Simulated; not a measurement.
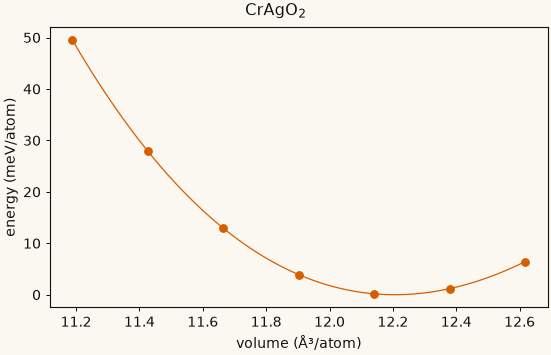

The picture above shows the energy against volume for CrAgO₂, space group R-3m (No. 166).

The given structure:
```yaml
crystal:
  lattice:
    - [1.49250, 0.86170, 6.17000]
    - [-1.49250, 0.86170, 6.17000]
    - [0.00000, -1.72339, 6.17000]
  atoms:
    - { symbol: Ag, position: [0.00000, 0.00000, 0.00000] }
    - { symbol: Cr, position: [0.50000, 0.50000, 0.50000] }
    - { symbol: O, position: [0.88810, 0.88810, 0.88810] }
    - { symbol: O, position: [0.11190, 0.11190, 0.11190] }
```

How it was computed, with an electronic-structure code: plane-wave DFT, collinear spins; energies at scaled volumes of the given cell, shape and fractions fixed, counted from the fit's minimum, third-order Birch-Murnaghan fit. Level: PBE, collinear spin.

k mesh 10×10×10; occupations Fermi–Dirac; smearing width 0.05 eV; potentials built-in PAW; wave cutoff 420 eV; density cutoff 1680 eV.

From this curve and the settings, what does the calculation give for the pressure at the same points?

The pressure falls from 16.93 GPa at volume 11.19 Å³/atom to −4.85 GPa at 12.62 Å³/atom, and changes sign near 12.21 Å³/atom.

| volume (Å³/atom) | pressure (GPa) |
| --- | --- |
| 11.19 | 16.93 |
| 11.43 | 12.22 |
| 11.66 | 8.00 |
| 11.90 | 4.23 |
| 12.14 | 0.86 |
| 12.38 | −2.15 |
| 12.62 | −4.85 |

Note: the atomic fractions, and in a volume scan the shape, are frozen while scaling, which makes layered, chain and framework solids too stiff.

A run of the PBE equation of state behind this (4 atoms in its input) took 3.1 min of wall time on one thread of Intel Xeon at 2.3 GHz. The host was shared, and the program was a development build.
